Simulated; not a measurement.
# Ti₂Co: what the fields show

Input

```
crystal:
  lattice:
    - [0.0, 3.4874117488, 3.4874117488]
    - [3.4874117488, 0.0, 3.4874117488]
    - [3.4874117488, 3.4874117488, 0.0]
  atoms:
    - { symbol: Ti, position: [0.125, 0.125, 0.125] }
    - { symbol: Ti, position: [0.625, 0.125, 0.125] }
    - { symbol: Ti, position: [0.125, 0.125, 0.625] }
    - { symbol: Ti, position: [0.125, 0.625, 0.125] }
    - { symbol: Co, position: [0.5, 0.5, 0.5], spin: 1.09 }
    - { symbol: Co, position: [0.75, 0.75, 0.75], spin: 1.09 }
basis:
  ecutwfc: 420
kpoints:
  mp_grid: { grid: [10, 10, 10] }
hamiltonian:
  xc: pbesol
scf:
  occupations: { method: gaussian, width: 0.1 }
output:
  forces: true
  stress: true
  eigenvalues: true
  populations: true
  write_density: true
  write_potential: true
  elf: true
  volumetric_format: npy
magnetization:
  spin_polarized: true
relax:
  adjacent_minimum: "off"
  f_tol: 0.005
  max_steps: 80
  cell: { stress_tol: 0.05 }
```

Launched as:

```sh
dft run input.yaml --threads 1 --pin off --max-ram 2560MiB --backend cpu --events-out ev --progress --plain --runs-dir out
```

Below, planes, directions and counts refer to the conventional cell (a = 6.98 Å, b = 6.98 Å, c = 6.98 Å, α = 90.00°, β = 90.00°, γ = 90.00°).

The fields are those of the run's last geometry, not of the input's.

Space group Fd-3m; spin-polarised.

All numbers below come from DFT PBEsol, scalar-relativistic, plane waves, PAW.

Core electrons are frozen (PAW), and the valence fields are smoothed inside the atomic spheres.

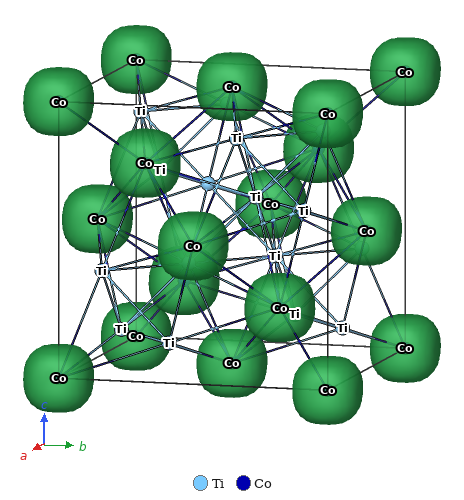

Figure 1. Isosurface of the spin density at +0.04 e/Å³ (green), seen slightly off an axis. Sticks mark near contacts.

> Which atoms carry the moments, and with what signs?

The largest spin moments sit on Co: +1.0 μB (×8) in one cell of 24 atoms: parallel main moments (a ferromagnetic arrangement) in this solution. The cell of the calculation (6 atoms) carries 1.9 μB of net spin moment.

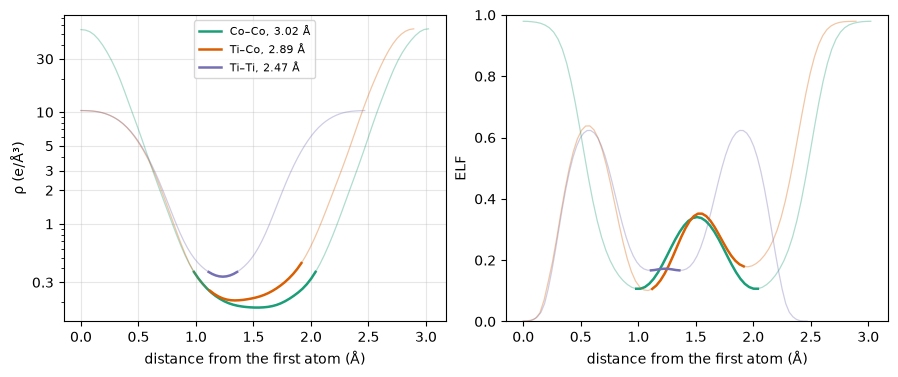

Figure 2. Valence electron density and ELF along straight lines between neighbouring atoms. Thin, pale parts lie inside the atomic spheres.

> Compare the contacts.

Co–Co (3.02 Å): the density is about 0.18 e/Å³ at the midpoint; the ELF is about 0.35 at the midpoint.
Ti–Co (2.89 Å): ρ is about 0.21 e/Å³ halfway; the ELF is about 0.35 at the midpoint.
Ti–Ti (2.47 Å): ρ is about 0.34 e/Å³ halfway; the ELF is about 0.15 at the midpoint; no localised pair shows between them.

> Does the calculation give a band gap?

It is metallic or semimetallic at this level of theory: no gap opens.

A run of the PBEsol cell relaxation behind this (6 atoms in its input) took 1.8 min of wall time on one thread of Intel Xeon 6975P-C (Granite Rapids), with a peak memory of 0.67 GiB. The host was shared, and the program was a development build.
